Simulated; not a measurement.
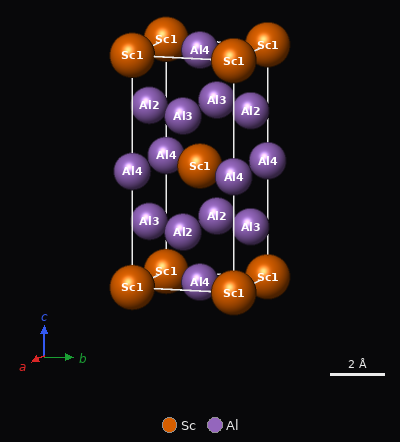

Figure 1. The input geometry of run A (spheres-only view of the cell 2 times as large as that of the calculation, set on its symmetry axes, seen slightly off an axis; atoms are numbered from 1 in the order of the input).

**What a change does: single-point calculation on ScAl$_{3}$**

System: ScAl$_{3}$ (I4/mmm, 4 atoms in the cell).
Method of run A: DFT PBE, scalar-relativistic, plane waves, PAW, no spin polarisation.

The structure derives from a Materials Project entry. Text and figures count atoms from 1; the logs count them from 0 in places.

**Input file, run A**
```yaml
crystal:
  lattice:
    - [4.02559, 0.0, 0.0]
    - [0.0, 4.02559, 0.0]
    - [-2.012795, -2.012795, 4.423196]
  atoms:
    - { symbol: Sc, position: [0.0, 0.0, 0.0] }
    - { symbol: Al, position: [0.25, 0.75, 0.5] }
    - { symbol: Al, position: [0.75, 0.25, 0.5] }
    - { symbol: Al, position: [0.5, 0.5, 0.0] }
basis:
  ecutwfc: 500
  fft_grid_basis: typed
kpoints:
  mp_grid: { grid: [10, 10, 10] }
hamiltonian:
  xc: pbe
  pseudopotentials: { kind: paw }
scf:
  occupations: { method: gaussian, width: 0.05 }
output:
  forces: true
  stress: true
  eigenvalues: true
  bader: true
  write_density: true
  volumetric_format: npy
  elf: true
```

Launched with:
```bash
dft run input.yaml --threads 1 --pin off --max-ram 2560MiB --backend cpu --events-out ev --progress --plain --runs-dir out
```

Hardware: 1 thread of Arm Neoverse N1, 98 GiB of memory available, shared host.

**Output, shortened to warnings, some set-up lines, iterations and results (run A)**
```
Basis set: ecut = 500 eV, 1841 PW (Γ), exchange–correlation on 60×60×80 points (8 copies of the dense FFT grid, shifted against one another)
Symmetry: 16 space group operations
k-points: 102 of 1000
Initial density: superposition of atomic densities (neutral atoms: chi_scale 0, normalization atom), corrected by the library's trained network
[...]
SCF iter   1: F=—  HF=-3749.779542 eV  |F-HF|=—  |Δ(HF+E_count)|=         —  Δρ=3.24e-3  dr2=1.50e-2  ethr=1.77e-3  ⟨swp⟩=5.9  Hψ=8783  notcnv=0
SCF iter   2: F=—  HF=-3749.776178 eV  |F-HF|=—  |Δ(HF+E_count)|=   3.36e-3  Δρ=1.39e-3  dr2=2.54e-3  ethr=7.51e-5  ⟨swp⟩=2.0  Hψ=2600  notcnv=0  defer=17
SCF iter   3: F=—  HF=-3749.775623 eV  |F-HF|=—  |Δ(HF+E_count)|=   5.55e-4  Δρ=6.00e-4  dr2=4.80e-4  ethr=1.27e-5  ⟨swp⟩=1.9  Hψ=1692  notcnv=0  defer=17
SCF iter   4: F=—  HF=-3749.775500 eV  |F-HF|=—  |Δ(HF+E_count)|=   1.23e-4  Δρ=8.39e-5  dr2=8.02e-6  ethr=2.40e-6  ⟨swp⟩=2.1  Hψ=1878  notcnv=0  defer=17
SCF iter   5: F=—  HF=-3749.775485 eV  |F-HF|=—  |Δ(HF+E_count)|=   1.49e-5  Δρ=2.24e-5  dr2=4.01e-7  ethr=4.01e-8  ⟨swp⟩=2.1  Hψ=1967  notcnv=0  defer=17
SCF iter   6: F=-3749.775485 eV  HF=-3749.775485 eV  |F-HF|=6.61e-9  |Δ(HF+E_count)|=   5.25e-8  Δρ=3.01e-6  dr2=9.83e-9  ethr=5.00e-10  ⟨swp⟩=5.7  Hψ=6336  notcnv=0
SCF 1 converged in 6 iterations: F = -3749.775485 eV  dr2 = 9.83e-9
SCF converged after 6 iterations
Free energy (F): -3749.775485 eV
Harris-Foulkes:  -3749.775485 eV  (|F-HF|=6.61e-9)
Internal energy: -3749.773019 eV  (E = F + TS)
E sigma→0 (E₀):  -3749.774252 eV
Entropy (-TS):   -0.002466 eV (-0.617 meV/atom)
Fermi energy:    8.370315 eV
--- Per-component energies (eV) ---
  E_band       = -136.360467
  E_kinetic    = 330.087950
  E_local      = -1022.201727  (includes V_loc(G=0)·N_el)
  E_nonlocal   = 114.445376
  E_hartree    = 392.828179
  E_xc         = -223.912909
  E_vxc        = -216.568039  (∫ρ·V_xc dr)
  E_paw        = -2358.034926  (= ΣΔE_a)
  E_vpaw       = -127.777225  (= ΣTr[D̂ρ^β])
  E_aug_tail   = 0.000002  (compensation charges beyond the density's cutoff)
  E_ewald      = -982.984963
  E_smearing   = -0.002466  (= −TS)
  E_closure    = 0.000000  (closes the sum)
  Σ components = -3749.775485   (vs F -3749.775485, Δ=0.00e0)
--- Forces (eV/Å), atoms counted from 1 ---
  atom   1  Sc    -0.00000000     0.00000000     0.00000000
  atom   2  Al    -0.00000000     0.00000000     0.00000000
  atom   3  Al     0.00000000     0.00000000    -0.00000000
  atom   4  Al    -0.00000000    -0.00000000    -0.00000000
  max |Σ_I F_I| component: 1.39e-17 eV/Å
--- Stress (GPa, compression-positive) ---
       -0.310928       0.000000      -0.000000
        0.000000      -0.310928       0.000000
       -0.000000       0.000000      -0.453026
  P = ⅓ Tr σ = -0.3583 GPa (-3.583 kbar)
--- Bader charges: 4 sites ---
  site symbol  charge [e]  shift [e]
     0     Sc      1.2062     0.0000
     1     Al     -0.4247     0.0000
     2     Al     -0.4247     0.0000
     3     Al     -0.3567     0.0000
  estimated error of the sums over rays = 6.7e-4 e
```

For run B the input was changed thus:
```diff
-  xc: pbe
+  xc: r2scan
-  elf: true
```

Predict how the results change.

The total energies belong to different methods, so their difference says nothing on which is more stable or more accurate. The pressure goes from −0.36 to −1.68 GPa. The functional changes from PBE to r2SCAN. The SCF takes 7 iterations against 6.

**Output, shortened to warnings, some set-up lines, iterations and results (run B)**
```
Basis set: ecut = 500 eV, 1841 PW (Γ), exchange–correlation on 120×120×160 points (64 copies of the dense FFT grid, shifted against one another)
Symmetry: 16 space group operations
k-points: 102 of 1000
Initial density: superposition of atomic densities (neutral atoms: chi_scale 0, normalization atom), corrected by the library's trained network
[...]
SCF iter   1: F=—  HF=-3763.294712 eV  |F-HF|=—  |Δ(HF+E_count)|=         —  Δρ=9.08e-3  dr2=8.31e-2  dr2_τ=1.65e-2  ethr=1.77e-3  ⟨swp⟩=5.9  Hψ=8829  notcnv=0
SCF iter   2: F=—  HF=-3763.341329 eV  |F-HF|=—  |Δ(HF+E_count)|=   4.66e-2  Δρ=3.41e-3  dr2=1.11e-2  dr2_τ=6.95e-4  ethr=4.16e-4  ⟨swp⟩=2.6  Hψ=3564  notcnv=0  defer=25
SCF iter   3: F=—  HF=-3763.340223 eV  |F-HF|=—  |Δ(HF+E_count)|=   1.11e-3  Δρ=1.49e-3  dr2=1.85e-3  dr2_τ=6.01e-5  ethr=5.54e-5  ⟨swp⟩=2.4  Hψ=2287  notcnv=0  defer=25
SCF iter   4: F=—  HF=-3763.340168 eV  |F-HF|=—  |Δ(HF+E_count)|=   5.50e-5  Δρ=2.74e-4  dr2=6.92e-5  dr2_τ=9.73e-7  ethr=9.25e-6  ⟨swp⟩=2.3  Hψ=2068  notcnv=0  defer=25
SCF iter   5: F=—  HF=-3763.340165 eV  |F-HF|=—  |Δ(HF+E_count)|=   2.42e-6  Δρ=5.30e-5  dr2=2.06e-6  dr2_τ=9.97e-8  ethr=3.46e-7  ⟨swp⟩=2.4  Hψ=2312  notcnv=0  defer=25
SCF iter   6: F=—  HF=-3763.340166 eV  |F-HF|=—  |Δ(HF+E_count)|=   8.70e-7  Δρ=1.20e-5  dr2=1.42e-7  dr2_τ=1.27e-9  ethr=1.03e-8  ⟨swp⟩=2.0  Hψ=1995  notcnv=0  defer=25
SCF iter   7: F=-3763.340166 eV  HF=-3763.340166 eV  |F-HF|=3.85e-10  |Δ(HF+E_count)|=   9.18e-8  Δρ=2.50e-6  dr2=7.18e-9  dr2_τ=2.89e-10  ethr=5.00e-10  ⟨swp⟩=5.4  Hψ=5423  …
SCF 1 converged in 7 iterations: F = -3763.340166 eV  dr2 = 7.18e-9
SCF converged after 7 iterations
Free energy (F): -3763.340166 eV
Harris-Foulkes:  -3763.340166 eV  (|F-HF|=3.85e-10)
Internal energy: -3763.337889 eV  (E = F + TS)
E sigma→0 (E₀):  -3763.339028 eV
Entropy (-TS):   -0.002277 eV (-0.569 meV/atom)
Fermi energy:    8.392099 eV
--- Per-component energies (eV) ---
  E_band       = -149.844213
  E_kinetic    = 330.590573
  E_local      = -1017.723116  (includes V_loc(G=0)·N_el)
  E_nonlocal   = 111.143237
  E_hartree    = 390.480703
  E_xc         = -210.650852
  E_vxc        = -235.258766  (∫ρ·V_xc dr)
  E_paw        = -2383.774659  (= ΣΔE_a)
  E_vpaw       = -132.369585  (= ΣTr[D̂ρ^β])
  E_aug_tail   = 0.000003  (compensation charges beyond the density's cutoff)
  E_vtau       = 12.809980  (kinetic-family band-sum trace: ∫τ·v_τ [+ j·A + Jᵃ·Aᵃ] dr)
  E_ewald      = -982.984963
  E_core_change = -0.418816  (= ΣΔE_core)
  E_smearing   = -0.002277  (= −TS)
  E_closure    = 0.000000  (closes the sum)
  Σ components = -3763.340166   (vs F -3763.340166, Δ=0.00e0)
--- Forces (eV/Å), atoms counted from 1 ---
  atom   1  Sc    -0.00000000     0.00000000     0.00000000
  atom   2  Al    -0.00000000     0.00000000     0.00000000
  atom   3  Al     0.00000000     0.00000000    -0.00000000
  atom   4  Al    -0.00000000    -0.00000000    -0.00000000
  max |Σ_I F_I| component: 2.66e-30 eV/Å
--- Stress (GPa, compression-positive) ---
       -1.570788       0.000000       0.000000
        0.000000      -1.570788       0.000000
        0.000000       0.000000      -1.907339
  P = ⅓ Tr σ = -1.6830 GPa (-16.830 kbar)
--- Bader charges: 4 sites ---
  site symbol  charge [e]  shift [e]
     0     Sc      1.3209     0.0001
     1     Al     -0.4662     0.0000
     2     Al     -0.4662     0.0000
     3     Al     -0.3885     0.0000
  estimated error of the sums over rays = 7.1e-4 e
```

**The two runs side by side**

| quantity | run A | run B |
| --- | --- | --- |
| outcome | converged | converged |
| free energy per atom (eV) | −937.4439 | −940.8350 |
| energy per atom, smearing taken to zero (eV) | −937.4436 | −940.8348 |
| gap on the mesh (eV) | 0.00 | 0.00 |
| pressure (GPa) | −0.36 | −1.68 |
| largest force (eV/Å) | 0.000 | 0.000 |
| SCF iterations | 6 | 7 |
| irreducible k-points | 102 | 102 |
| plane waves at Γ | 1841 | 1841 |
| wall time (shared host) | 60 s | 73 s |
